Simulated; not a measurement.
Ga2Pt: several calculations on one system

## 1. Relaxation

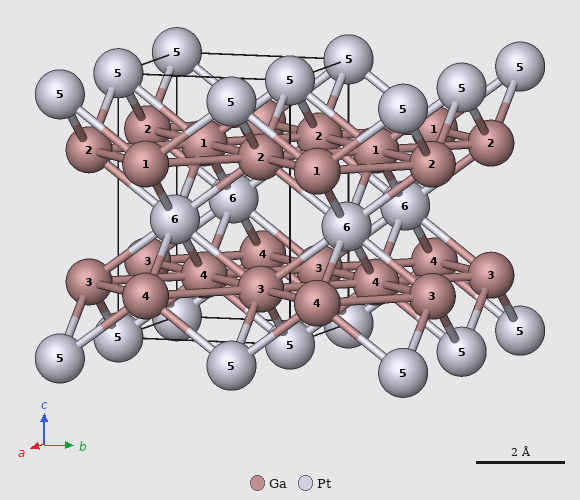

Starting structure of solid Ga₂Pt (set up in I4/mmm). A ball-and-stick model of the cell of the calculation, repeated 2 × 2 × 1 with one cell outlined, seen slightly off an axis.

Case: uniaxial strain along c of +3.0 %; a, b and atoms relaxed.

Method: DFT PBEsol, scalar-relativistic, plane waves, PAW.

The input:
```yaml
crystal:
  lattice:
    - [2.9375222831, 2.9375222831, 0.0]
    - [-2.9375222831, 2.9375222831, 0.0]
    - [0.0, 0.0, 6.0970235801]
  atoms:
    - { symbol: Ga, position: [0.0, 0.5, 0.75] }
    - { symbol: Ga, position: [0.5, 0.0, 0.75] }
    - { symbol: Ga, position: [0.5, 0.0, 0.25] }
    - { symbol: Ga, position: [0.0, 0.5, 0.25] }
    - { symbol: Pt, position: [0.0, 0.0, 0.0] }
    - { symbol: Pt, position: [0.5, 0.5, 0.5] }
basis:
  ecutwfc: 420
kpoints:
  mp_grid: { grid: [8, 8, 6] }
hamiltonian:
  xc: pbesol
scf:
  occupations: { method: gaussian, width: 0.1 }
output:
  forces: true
  stress: true
  eigenvalues: true
relax:
  adjacent_minimum: "off"
  f_tol: 0.008
  max_steps: 40
  cell: { stress_tol: 0.015, fix: [c, angles] }
```

Launched with:
```bash
dft run input.yaml --threads 1 --pin off --max-ram 2560MiB --backend cpu --events-out ev --progress --plain --runs-dir out
```

### What does the optimiser find from here?

The energy falls by 0.9 meV per atom in 2 accepted moves (3 points after the start). All forces vanish by symmetry, so only the cell relaxes. The pressure goes from −1.86 to −0.50 GPa. At 1 point the geometry stayed and the basis and grid were re-selected for the new cell (energy shift of 0.1 meV per atom at most each time). The atoms keep their places relative to the cell (all moves are under 0.005 Å). The volume changes by −1.1 %, with a = b 4.154 → 4.132 Å (−0.5 %), c unchanged at 6.097 Å. Near-neighbour distances that change, for instance: Ga1–Ga2 2.938 → 2.922 Å, Ga1–Pt5 2.576 → 2.567 Å. The space group stays I4/mmm (No. 139). The run took 89 s on 1 thread of Arm Neoverse V1, on a shared host, peak memory 0.53 GiB.

## 2. Relaxation

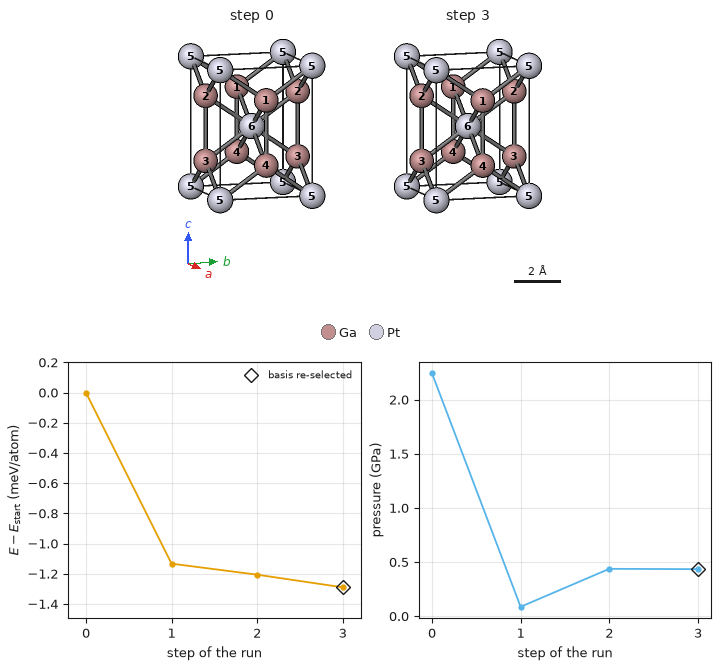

First and last geometry of a relaxation of solid Ga2Pt (set up in I4/mmm), with the history of the run. A ball-and-stick model of the cell of the calculation, seen slightly off an axis.

Case: uniaxial strain along c of -3.0 %; a, b and atoms relaxed.

Computed with DFT PBEsol, scalar-relativistic, plane waves, PAW. (plane-wave cutoff 420 eV; k-point mesh 8 × 8 × 6; occupations gaussian; smearing width 0.1 eV; no spin polarisation; cell relaxed at fixed c, angles; force threshold 0.008 eV/Å; at most 40 steps)

> What do the curves and the structures tell?

It converged. Over 2 accepted moves (3 points after the start) the energy falls by 1.3 meV per atom. All forces vanish by symmetry, so only the cell relaxes. Pressure: 2.25 GPa at the start and 0.44 GPa at the end. The SCF was repeated once at an unchanged geometry on a basis and grid sized afresh for the cell, which shifted the energy by 0.1 meV per atom at most. No atom moves by more than 0.005 Å relative to the cell. The drawn cell changes as follows: a = b 4.217 → 4.244 Å (+0.6 %), c unchanged at 5.742 Å; the volume changes by +1.3 %. Some distances before and after: Ga1–Pt5 2.551 → 2.562 Å. The space group stays I4/mmm (No. 139).

## 3. Series

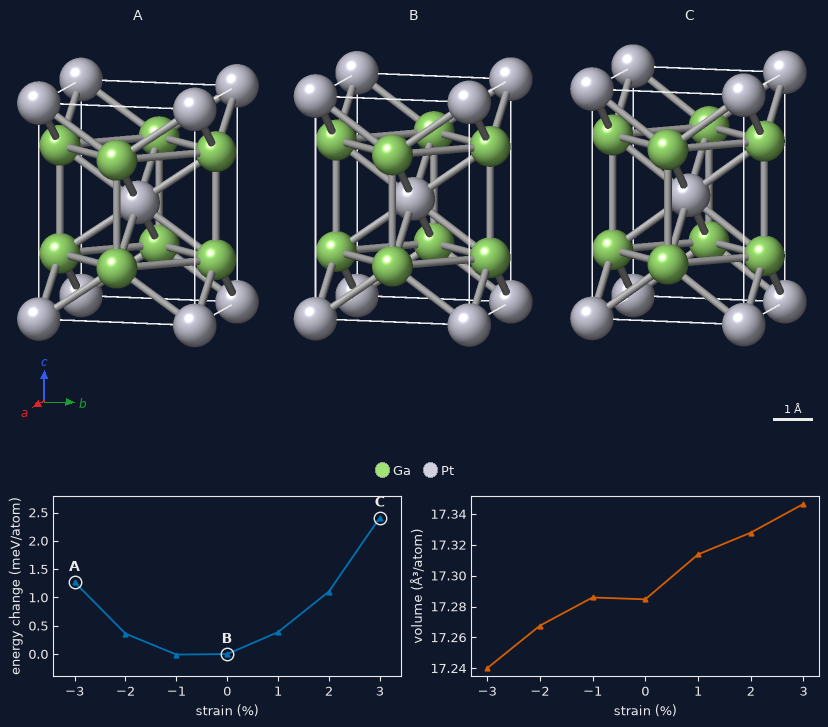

Members of a series of calculations on a crystal of Ga₂Pt (set up in Fm-3m), marked on the first curve. The picture is a ball-and-stick view of the cell of the calculation, seen slightly off an axis.

The calculation used DFT PBEsol, scalar-relativistic, plane waves, PAW. Set-up: plane-wave cutoff 420 eV; k-point mesh 8 × 8 × 6; occupations gaussian; smearing width 0.1 eV; no spin polarisation.

Question: Which kind of strain is it, and how does the structure respond?

Answer: Uniaxial strain along c; a, b and atoms relaxed. A (strain −3.0 %): energy change 1.3 meV/atom, volume 17.24 Å³ per atom. B (strain 0.0 %): energy change 0.0 meV/atom, volume 17.28 Å³ per atom. C (strain 3.0 %): energy change 2.4 meV/atom, volume 17.35 Å³ per atom. The rest compares A with C. Cell: a = b 4.244 → 4.132 Å (−2.7 %), c 5.742 → 6.097 Å (+6.2 %). Volume +0.6 %. Among the bonded contacts that change: Ga–Ga 2.871 → 3.049 Å, Ga–Ga 3.001 → 2.922 Å, Ga–Pt 2.562 → 2.567 Å.
